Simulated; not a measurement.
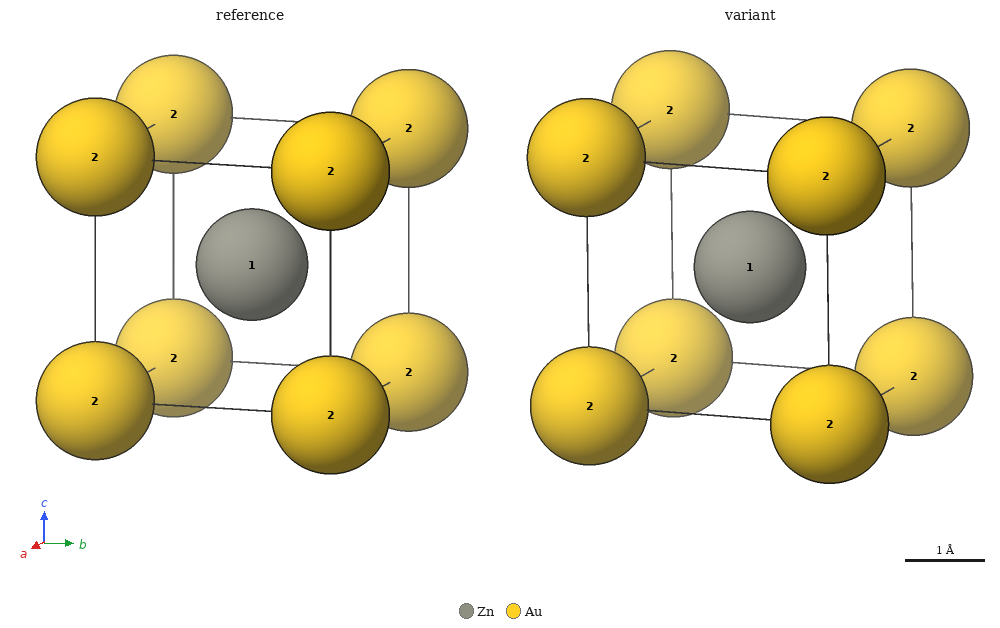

Left: a symmetric starting cell of ZnAu. Right: the same structure after one change, at the same scale. The picture is a spheres-only view of the cell of the calculation, seen slightly off an axis.

Level of theory: DFT PBEsol, scalar-relativistic, plane waves, PAW. (plane-wave cutoff 420 eV; k-point mesh 12 × 12 × 12; occupations gaussian; smearing width 0.1 eV; no spin polarisation)

> Which change leads from the left to the right?

The cell is strained by −2.6 % along [1 1 1] and +3.4 % across it (volume +4.2 %), the atoms keeping their fractional coordinates. No relaxation follows. The starting cell wasn't computed here and needn't be at equilibrium, so the pressure needn't be due to the change alone.

> What does the change do?

The pressure is −6.5 GPa (not all of it need come from the change, since the unchanged cell can be under pressure at this level too). The principal stresses (compression positive) are −2.4 GPa along [1 1 1] and −8.6 GPa across it. All forces vanish by symmetry. Some distances before and after: Au–Zn 2.725 → 2.655 to 2.801 Å. The space group (tolerance 0.01 Å) goes from Pm-3m (No. 221) to R-3m (No. 166).

Time and hardware: the PBEsol single point behind this (2 atoms in its input) took 3 s of wall time on one thread (processor not recorded). The command was `dft run input.yaml --threads 1 --pin off --max-ram 1331MiB --backend cpu --events-out ev --progress --plain --runs-dir out`. The program was a development build.
